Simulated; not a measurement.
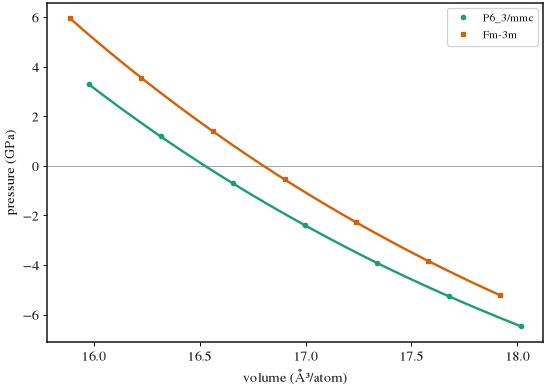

Caption: Pressure against volume, with one curve for each structure, for SrO.

Settings that differ: P6_3/mmc: k mesh 9×9×5; Fm-3m: k mesh 9×9×9.

The fitted equilibrium volumes, smallest first, are P6_3/mmc 16.525, Fm-3m 16.802 Å³/atom. The fitted bulk moduli, smallest first, are P6_3/mmc 90.6, Fm-3m 93.9 GPa. For P6_3/mmc, the pressure falls from 3.30 GPa at volume 15.98 Å³/atom to −6.47 GPa at 18.02 Å³/atom, and changes sign near 16.53 Å³/atom. For Fm-3m, the pressure falls from 5.96 GPa at volume 15.89 Å³/atom to −5.21 GPa at 17.92 Å³/atom, and changes sign near 16.81 Å³/atom.

Computed with an electronic-structure code: all-electron LAPW DFT, no spin polarisation; energies at scaled volumes of the given cell, shape and fractions fixed, counted from the fit's minimum, third-order Birch-Murnaghan fit. Level: PBEsol.

- occupations: Fermi–Dirac
- smearing width: 0.05 eV
- potentials: all electron LAPW, scalar relativistic

Note: the atomic fractions, and in a volume scan the shape, are frozen while scaling, which makes layered, chain and framework solids too stiff.

Run times: of two timed runs behind this (PBEsol equation of state; inputs of 2 to 4 atoms), the shorter needed 37 s of wall time and the longer 86 s, on 1 to 2 threads of AMD EPYC 7R13 (Zen 3) or Intel Xeon at 2.7 GHz. The hosts were shared, so the times are rough. The program was a development build.
